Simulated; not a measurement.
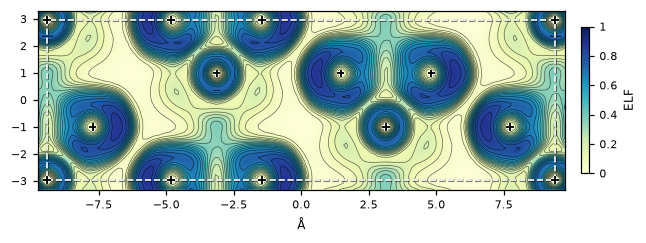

The electron localisation function on a plane through atoms (crosses mark nuclei in the plane).

These are results of an electronic-structure code, DFT PBE+D3(BJ), scalar-relativistic, plane waves, PAW, not measurements.

Candidates:
A. TaSe₂, a = 3.42 Å, b = 3.42 Å, c = 18.81 Å, α = 90.00°, β = 90.00°, γ = 120.00°. Space group R3m; a cell that goes back to a database of computed crystals (as listed there, or changed since), not necessarily the ambient phase; computed without spin polarisation.
B. GaPt, a = 4.91 Å, b = 4.91 Å, c = 4.91 Å, α = 90.00°, β = 90.00°, γ = 90.00°. Space group P2₁3; a cell that goes back to a database of computed crystals (as listed there, or changed since), not necessarily the ambient phase.

Question: Which candidate gave the map?

Answer: Candidate A: TaSe₂ on the (110) plane of the conventional cell, which holds Ta and Se. Ta–Se (2.59 Å): the ELF is about 0.50 at the midpoint.

Cost: of two timed runs behind this (inputs of 3 to 8 atoms), the shorter needed 48 s of wall time and the longer 2.3 min, on 2 threads of Arm Neoverse V2. Of these: PBE+D3(BJ) cell relaxation, 2.3 min. The hosts were shared with other jobs. The program was a development build.
